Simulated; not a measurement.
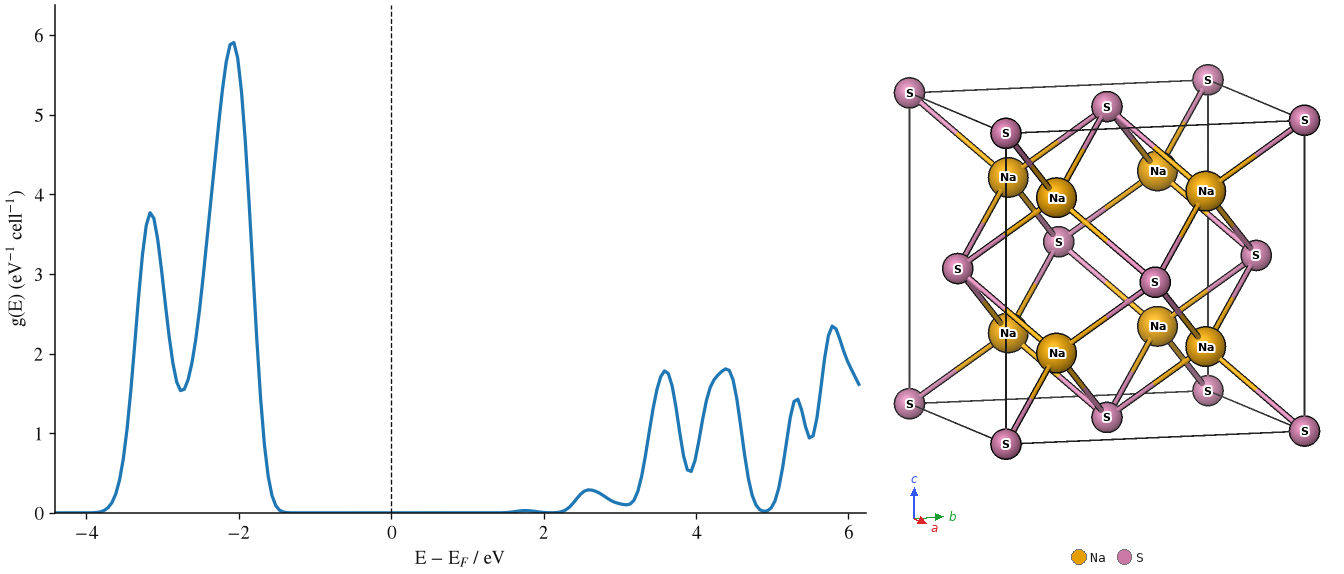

Density of states, beside the structure. Energies are counted from the Fermi level, put mid-gap where there is a gap. The curve is built from the levels of the k mesh with Gaussians 0.3 eV wide, which also blur the band edges.

System: Na₂S, space group Fm-3m (No. 225), 3 atoms in the cell.

```cif
data_structure
_symmetry_space_group_name_H-M 'Fm-3m'
_symmetry_Int_Tables_number 225
_cell_length_a 6.5109
_cell_length_b 6.5109
_cell_length_c 6.5109
_cell_angle_alpha 90.000
_cell_angle_beta 90.000
_cell_angle_gamma 90.000
_cell_volume 276.00
loop_
_atom_site_label
_atom_site_type_symbol
_atom_site_symmetry_multiplicity
_atom_site_Wyckoff_symbol
_atom_site_fract_x
_atom_site_fract_y
_atom_site_fract_z
_atom_site_occupancy
Na1 Na 8 c 0.25000 0.75000 0.75000 1
S1 S 4 a 0.00000 0.00000 0.00000 1
```

Level of theory: DFT, HSE06, plane waves, PAW, no spin polarisation, 6×6×6 k mesh, 420 eV cutoff.

### Is there a gap at the Fermi level, and how wide?

There is a gap; over the k points computed it is 3.53 eV (direct among those points).

### Where is the tallest peak of the filled states in the window?

Within the window shown, the tallest peak of the filled states lies 0.3 eV under the valence-band top, at about 5.9 states per eV and cell.

### How wide is the upper valence band?

The upper group of valence states starts about 1.8 eV under the valence-band top (which lies at −1.8 eV on this axis), with a gap beneath it; it holds about 6 electrons a cell.

The HSE06 single point behind this (3 atoms in its input) took 49 s of wall time on 2 threads (processor not recorded). Launch command: `dft run input.yaml --threads 2 --pin off --max-ram 2211MiB --backend cpu --events-out ev --progress --plain --runs-dir out`. The program was a development build.
